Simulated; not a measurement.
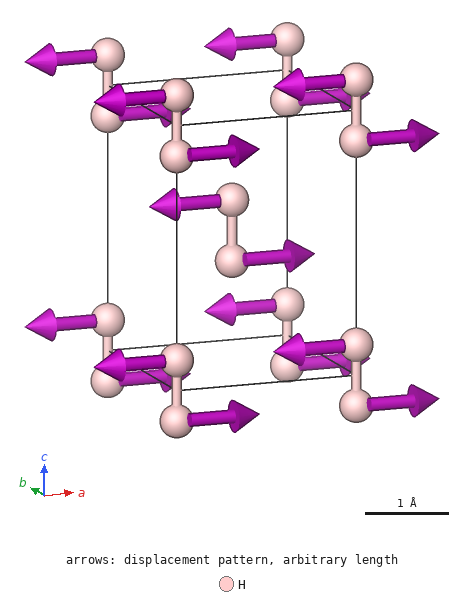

Lattice vibrations of crystalline H relaxed at 13 GPa, at the zone centre. The optical levels lie at 329 (×2), 4152 cm⁻¹. One mode is drawn. Displacements are drawn as purple arrows; their common scale and sign are arbitrary. The picture is a ball-and-stick view of the conventional cell (2 times the calculation's cell), seen slightly off an axis. Lengths and directions refer to the drawn axes.

Level of theory: DFT PBEsol, scalar-relativistic, plane waves, PAW. (plane-wave cutoff 420 eV; k-point mesh 10 × 10 × 10; occupations fixed; target pressure 13 GPa; no spin polarisation)

Frequencies are those without the non-analytic (LO–TO) term.

Question: Which of these frequencies is the drawn mode's?

Answer: The level at 329 cm⁻¹. This is the E_g mode (doubly degenerate; one member of the set is drawn), the lowest optical level, Raman-active by symmetry. All motion is along a; atoms of one kind move against one another, with no net shift of their sublattice; the H–H bond lengths don't change to first order, so for these it is a bending, tilting or sliding motion.

Timing: the PBEsol phonon run behind this took 24 s on one thread (processor not recorded). The program was a development build.
